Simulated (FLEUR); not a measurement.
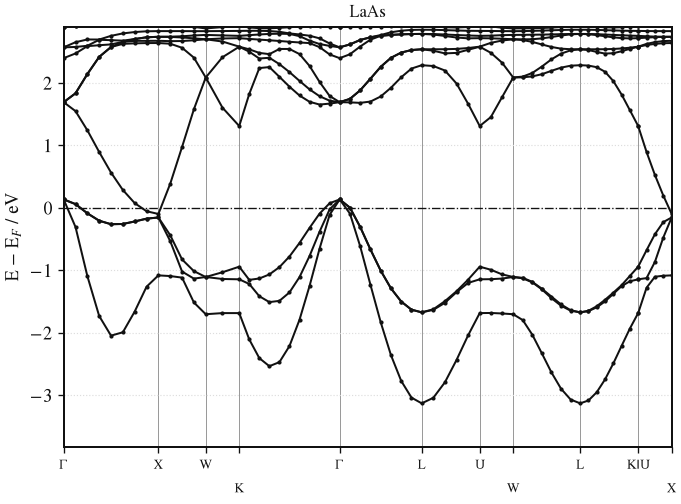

Band structure of rocksalt LaAs, space group Fm-3m (No. 225), 2 atoms in the primitive cell (cubic a = 6.151 Å). Method: PBE, all-electron, no spin polarisation, no spin-orbit coupling, 8×8×8 k mesh, Fermi-Dirac smearing of 0.02 eV (FLEUR MaX-R8.1 (later development tree)). Energies are counted from the Fermi level. The path has few k points, so lines between them are rough.

A metal: bands cross the Fermi level along this path. At W the nearest levels lie 1.11 eV below and 2.08 eV above the Fermi level.

Spin-orbit coupling is left out, which matters for La and As. The bands overlap only a little at an even electron count, and semilocal functionals can close small gaps, so the real material need not be a metal. Bands are joined in order of energy, so crossings between the computed points show as kinks or gaps.

Time and hardware: the PBE band structure behind this (2 atoms in its input) took 50 s (wall time) on one thread of Arm Neoverse V1. Command: `inpgen -f crystal.txt -profile fast; fleur_MPI; fleur_MPI (bands)`. The host was shared, so the time is rough.
